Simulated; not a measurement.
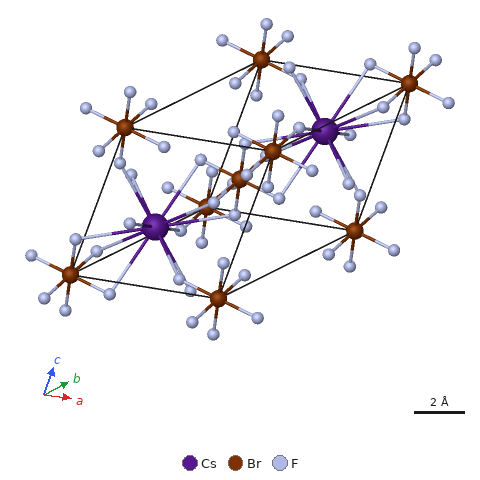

Starting frame of a dynamics run of a 16-atom cell of CsBrF6 (set up in R-3). A ball-and-stick model of the simulation cell, seen from a free direction. Bonds to atoms that aren't drawn are left out.

These are results of an electronic-structure code, DFT LDA, scalar-relativistic, plane waves, PAW, not measurements.

The input:
```yaml
accuracy: low
crystal:
  lattice:
    - [-3.957304, -2.28475, 5.360265]
    - [3.957304, -2.28475, 5.360265]
    - [0.0, 4.569501, 5.360265]
  atoms:
    - { symbol: Cs, position: [0.25, 0.25, 0.25] }
    - { symbol: Br, position: [0.0, 0.0, 0.0] }
    - { symbol: F, position: [0.9866252, 0.0914058, 0.7142269] }
    - { symbol: F, position: [0.7142269, 0.9866252, 0.0914058] }
    - { symbol: F, position: [0.0914058, 0.7142269, 0.9866252] }
    - { symbol: F, position: [0.5133748, 0.4085942, 0.7857731] }
    - { symbol: F, position: [0.7857731, 0.5133748, 0.4085942] }
    - { symbol: F, position: [0.4085942, 0.7857731, 0.5133748] }
    - { symbol: Cs, position: [0.75, 0.75, 0.75] }
    - { symbol: Br, position: [0.5, 0.5, 0.5] }
    - { symbol: F, position: [0.4866252, 0.5914058, 0.2142269] }
    - { symbol: F, position: [0.2142269, 0.4866252, 0.5914058] }
    - { symbol: F, position: [0.5914058, 0.2142269, 0.4866252] }
    - { symbol: F, position: [0.0133748, 0.9085942, 0.2857731] }
    - { symbol: F, position: [0.2857731, 0.0133748, 0.9085942] }
    - { symbol: F, position: [0.9085942, 0.2857731, 0.0133748] }
basis:
  ecutwfc: 420.0
kpoints:
  mp_grid: { grid: [2, 2, 2] }
hamiltonian:
  xc: lda
scf:
  occupations: { method: fermi_dirac, width: 0.05 }
  lower_state_search: "off"
md:
  timestep: 2
  n_steps: 130
  ensemble: nvt_nose_hoover
  temperature: 500.0
  initial_velocities: maxwell_boltzmann
  seed: 977769
  nose_hoover: { tau: 200.0, chain_length: 3 }
```

Launched with:
```bash
dft run input.yaml --threads 1 --pin off --max-ram 3072MiB --backend cpu --events-out ev --progress --plain --runs-dir out
```

**Predict how the run goes.**

The mean temperature in the second half is 294 K (standard deviation 63 K). That is still far from the set 500 K: the thermostat hasn't settled it within this run. The potential energy in the second half lies on average 37.5 meV per atom above the first frame. In the second half of the run the atoms are, in the root-mean-square, this far from where they began (common drift taken out): F 0.49 Å, Cs 0.38 Å, Br 0.18 Å. Against the typical shortest distance between atoms in the first frame, about 1.9 Å these are wide excursions, but the first-neighbour bonds of the start all hold: the network flexes, or its layers or units shift against each other, without breaking.

Along the run (each row but the first and the last is the mean over the interval that it begins):

| time (fs) | potential energy (meV/atom) | T (K) |
| --- | --- | --- |
| 0.0 | 0.0 | 500 |
| 32.0 | 28.1 | 273 |
| 64.0 | 20.7 | 344 |
| 96.0 | 27.6 | 305 |
| 128.0 | 35.7 | 259 |
| 160.0 | 40.8 | 243 |
| 192.0 | 33.9 | 334 |
| 224.0 | 38.9 | 328 |
| 256.0 | 42.1 | 318 |

The paths of the atoms:

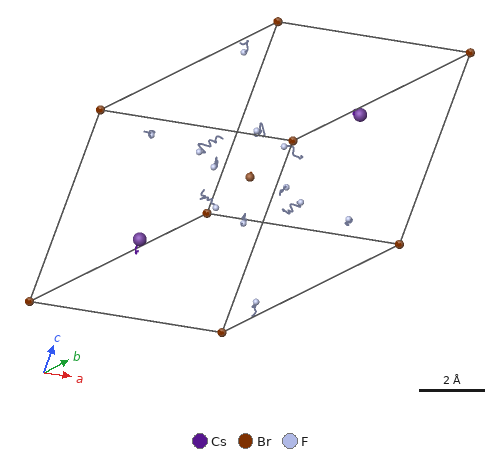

Limits of the set-up: the program's low-accuracy preset was used.

Time and hardware: the LDA dynamics run behind this (16 atoms in its input) needed 10 min of wall time on one thread of Intel Xeon Platinum 8488C (Sapphire Rapids), with a peak memory of 0.67 GiB. The host was shared with other jobs. The program was a development build.
